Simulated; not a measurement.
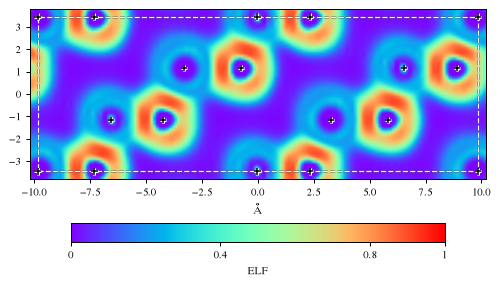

The electron localisation function on a plane through atoms (crosses mark nuclei in the plane).

Computed with DFT PBEsol, scalar-relativistic, plane waves, PAW.

Candidates:
A. InGaP2, a = 4.00 Å, b = 4.00 Å, c = 19.69 Å, α = 90.00°, β = 90.00°, γ = 120.00°. Space group R3m; a cell that goes back to a database of computed crystals (as listed there, or changed since), not necessarily the ambient phase.
B. WS2, a = 3.18 Å, b = 3.18 Å, c = 16.27 Å, α = 90.00°, β = 90.00°, γ = 120.00°. Space group P-6m2; a structure from a database of computed crystals, not necessarily the ambient phase; changed on purpose from its base cell (strain +0.000 along x and y, -0.040 along z, atoms carried along); not relaxed (largest force 1.2 eV/Å).

Which system is this?

Answer. Candidate A: InGaP2 on the (110) plane of the conventional cell, which holds In, Ga and P. Ga–P (2.35 Å): the ELF peaks at about 0.90 in the valence shell of P, 0.8 Å from its nucleus, and is about 0.75 at the midpoint. In–P (2.49 Å): the ELF peaks at about 0.90 in the valence shell of P, 0.8 Å from its nucleus, and is about 0.55 at the midpoint.

Cost: of two timed runs behind this (PBEsol single point; inputs of 3 to 4 atoms), the shorter took 22 s of wall time and the longer 51 s, on 1 to 2 threads of Intel Xeon at 2.5 GHz (Skylake/Cascade Lake). The hosts were shared, and the program was a development build.
